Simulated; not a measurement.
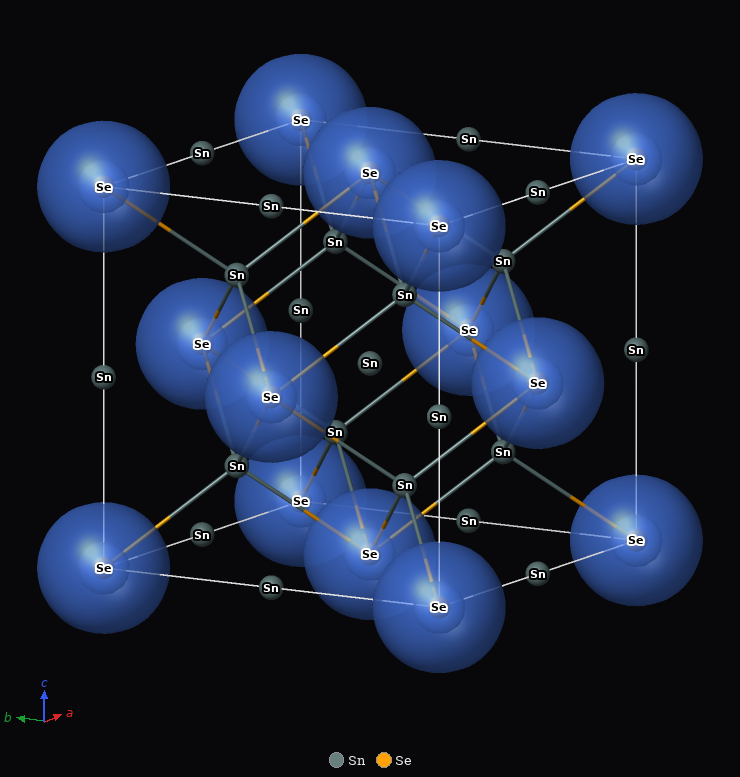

Figure. Sn₃Se. Isosurface of the ELF at 0.6 (blue), seen at an oblique angle. Only the valence region is drawn (cores and ρ < 0.01 e/Å³ removed). Sticks mark near contacts.

Space group Fm-3m; a cell that goes back to a database of computed crystals (as listed there, or changed since), not necessarily the ambient phase.

All numbers below come from an electronic-structure code, DFT PBE, scalar-relativistic, plane waves, PAW.

Core electrons are frozen (PAW), and the valence fields are smoothed inside the atomic spheres.

**Identify the bonds, lone pairs and shells in this picture.**

The surface consists of four regions wrapped around Se (the valence shell of each), counted in one cell of 16 atoms. Regions shared between cells count once. Profiles from the grid: Sn–Se (3.23 Å): the ELF is about 0.25 at the midpoint.

**Does the calculation make it a metal, or give it a gap?**

It is gapless in this calculation (a metal or semimetal).

Time and hardware: the PBE single point behind this (4 atoms in its input) took 30 s on one thread of Intel Xeon at 2.7 GHz, with a peak memory of 0.5 GiB. The host was shared with other jobs. The program was a development build.
